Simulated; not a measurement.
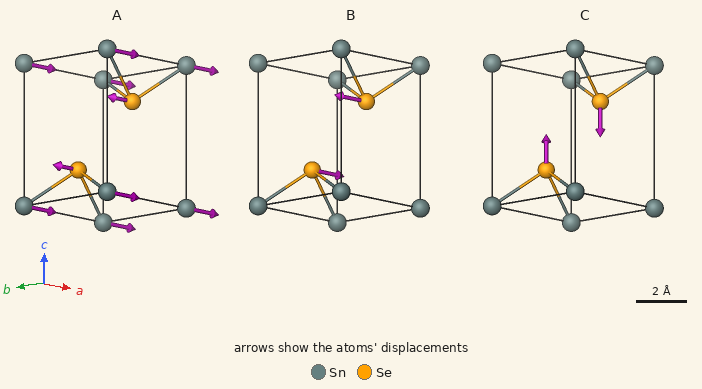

Three optical modes of a crystal of SnSe$_{2}$ at the zone centre, in no order (one member of each degenerate set). The purple arrows are the displacements of the atoms (eigenvector over the root of the mass), of arbitrary overall length and sign. A ball-and-stick model of the cell of the calculation, seen from a free direction.

Level of theory: DFT PBEsol, scalar-relativistic, plane waves, PAW. (plane-wave cutoff 420 eV; k-point mesh 12 × 12 × 6; occupations fixed; no spin polarisation)

Frequencies are those without the non-analytic (LO–TO) term.

Q: Rank the modes by frequency, softest first.

A: B (119 cm⁻¹), A (144 cm⁻¹), C (180 cm⁻¹). B, E_g: The Sn atoms stay at rest; all motion is along a; atoms of one kind move against one another, with no net shift of their sublattice. A, E_u: The Sn sublattice moves against the Se sublattice, along a; the kinetic energy is shared as Sn 57 %, Se 43 %. C, A₁g: The Sn atoms stay at rest; all motion is along c; atoms of one kind move against one another, with no net shift of their sublattice.

Timing: the PBEsol phonon run behind this took 17 min on one thread of Arm Neoverse V1, with a peak memory of 2.6 GiB. The command was `dft run input.yaml --threads 1 --pin off --max-ram 4096MiB --backend cpu --events-out ev --progress --plain --runs-dir out`. The host was shared with other jobs. The program was a development build.
